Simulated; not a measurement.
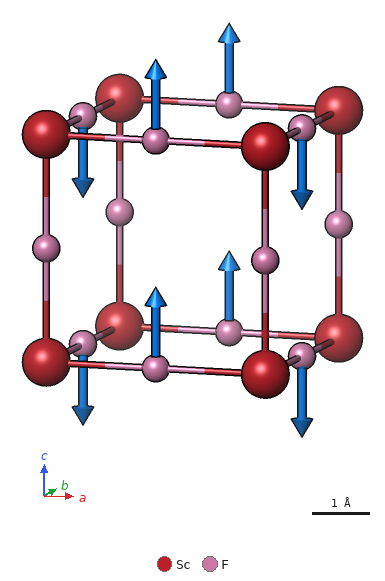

One vibrational mode of solid ScF$_{3}$ at the zone centre. The blue arrows are the displacements of the atoms (eigenvector over the root of the mass), of arbitrary overall length and sign. Style: ball-and-stick. Shown: the cell of the calculation, slightly off an axis.

These are results of DFT PBE, scalar-relativistic, plane waves, PAW, not measurements.

Input
```yaml
crystal:
  lattice:
    - [4.0630125356, 0.0, 0.0]
    - [0.0, 4.0630125356, 0.0]
    - [0.0, 0.0, 4.0630125356]
  atoms:
    - { symbol: Sc, position: [0.0, 0.0, 0.0] }
    - { symbol: F, position: [0.5, 0.0, 0.0] }
    - { symbol: F, position: [0.0, 0.5, 0.0] }
    - { symbol: F, position: [0.0, 0.0, 0.5] }
basis:
  ecutwfc: 420
kpoints:
  mp_grid: { grid: [6, 6, 6] }
hamiltonian:
  xc: pbe
scf:
  occupations: { method: fixed }
output:
  eigenvalues: true
phonons:
  method: dfpt
  dielectric: true
  rigid_motions: translations
  eigenvectors: true
  qmesh: [2, 2, 2]
  temperatures: { t_max: 1000, t_step: 100 }
  qpath:
    path:
      - [[0.0, 0.0, 0.0], [0.0, 0.5, 0.0], [0.5, 0.5, 0.0], [0.0, 0.0, 0.0], [0.5, 0.5, 0.5], [0.0, 0.5, 0.0]]
      - [[0.5, 0.5, 0.5], [0.5, 0.5, 0.0]]
    npoints: 8
```

Launched with:
```bash
dft run input.yaml --threads 1 --pin off --max-ram 2560MiB --backend cpu --events-out ev --progress --plain --runs-dir out
```

Frequencies are those without the non-analytic (LO–TO) term.

What mode is this, and where does it lie in the spectrum?

This is the T₂u mode (triply degenerate; one member of the set is drawn) at 133 cm⁻¹, the lowest optical level, silent by symmetry (neither infrared- nor Raman-active). The Sc atoms stay at rest; atoms of one kind move against one another, with no net shift of their sublattice; the F–Sc bond lengths don't change to first order, so for these it is a bending, tilting or sliding motion.

Run time: the PBE phonon run behind this took 2.2 min on one thread of AMD EPYC 7R43 (Zen 3), with a peak memory of 0.74 GiB. The host was shared, and the program was a development build.
